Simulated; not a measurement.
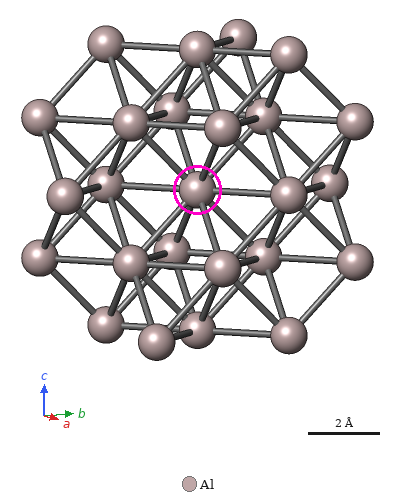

Perfect Al. The picture is a ball-and-stick view of the atoms within 5.4 Å of one point, in a slice 5.0 Å thick across the line of sight, seen slightly off an axis.

Method: DFT PBE, scalar-relativistic, plane waves, PAW. Settings: plane-wave cutoff 420 eV; k-point mesh 5 × 5 × 5; occupations gaussian; smearing width 0.1 eV; no spin polarisation. The cell is small and the k-mesh coarse, so the numbers are rough. The axes drawn are those of the host's conventional cell.

An aluminium atom is taken out (a vacancy) at the ringed place, in charge state 0. The supercell has 16 sites, and the atoms are relaxed at the host's cell.

Predict the relaxed surroundings of the defect.

Answer. Around the empty Al site the host had 12 Al at 2.86 Å; after relaxation the nearest atoms are 12 Al at 2.82 Å. Of the host's atoms, an aluminium atom moves furthest from its site, by 0.04 Å. Relaxing the atoms from the host's sites lowers the energy by 0.05 eV. At a tolerance of 0.02 Å the relaxed supercell has space group Im-3m.

The relaxed defect, seen from the same direction:

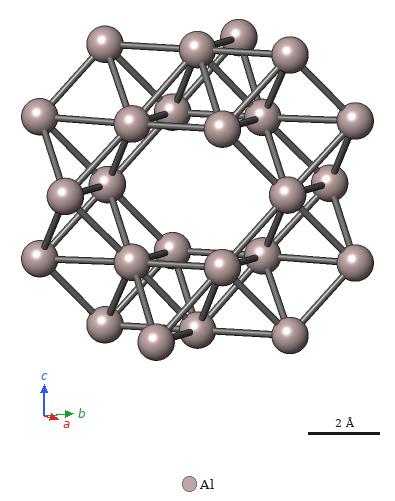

Wall time of the runs, where recorded: PBE single point (16 atoms), 3.9 s; PBE relaxation (15 atoms), 11 s. They ran on 4 threads of Arm Neoverse N1. Launch command: `dft run input.yaml --threads 4 --pin off --max-ram 8192MiB --backend cpu --events-out ev --progress --plain --runs-dir out`. Each time covers all that its run computed. The machines were shared, and the program was a development build.
